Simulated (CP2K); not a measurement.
System: Na₂S (space group Fm-3m).

Computed with CP2K 2026.2: DFT in Gaussian orbitals with a plane-wave density, no spin polarisation; energies at scaled volumes of the given cell, shape and fractions fixed, counted from the fit's minimum, third-order Birch-Murnaghan fit. All runs: no spin polarisation.

```json
{"setting": "k mesh", "value": "7×7×7"}
{"setting": "occupations", "value": "Fermi–Dirac"}
{"setting": "smearing width", "value": "0.05 eV"}
{"setting": "density cutoff", "value": "18370 eV"}
```

Settings that differ: PBEsol: potentials GTH-PBE-with-UZH-TZVP-basis; LDA: potentials GTH-PADE-with-UZH-TZVP-basis.

What does the calculation give for the energy against volume, with one curve for each functional? The cases: PBEsol; LDA.

The fitted equilibrium volumes, smallest first, are LDA 21.990, PBEsol 23.368 Å³/atom. The fitted bulk moduli, smallest first, are PBEsol 28.9, LDA 32.9 GPa.

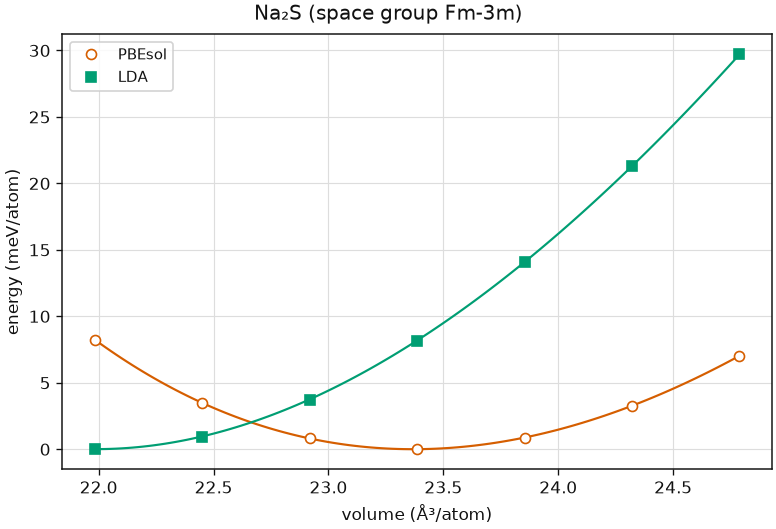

Note: the fit and the printed pressures may not fully agree, or the minimum may lie near the end of the range (LDA).

Wall-clock times with 3 atoms in the input: PBEsol equation of state, 6.8 min; LDA equation of state, 9.6 min. They ran on one thread of AMD EPYC 7R43 (Zen 3). The times give a sense of scale, and aren't a controlled comparison. The hosts were shared with other jobs, which can slow a run.
